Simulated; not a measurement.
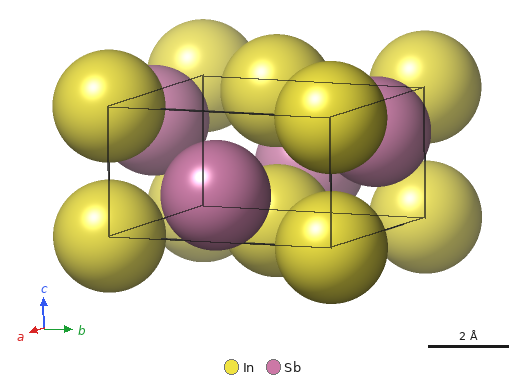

The crystal in a space-filling representation, seen slightly off an axis. The lines enclose the unit cell; boundary atoms appear with their images.

- Its composition is InSb.
- Its symmetry is the lowest possible, P1.
- It has 4 atoms to the cell (2 In, 2 Sb).

Its origin is a structure listed in the Materials Project. The cell was then strained or its atoms displaced on purpose. A calculation with the program used it as input.

At this level of theory the cell isn't at rest (force components up to 1.0 eV/Å), so its distances can differ from those at equilibrium, the more so the softer the solid.

Timing: the PBEsol single point behind this (4 atoms in its input) took 23 s of wall time on one thread (processor not recorded). The program was a development build.
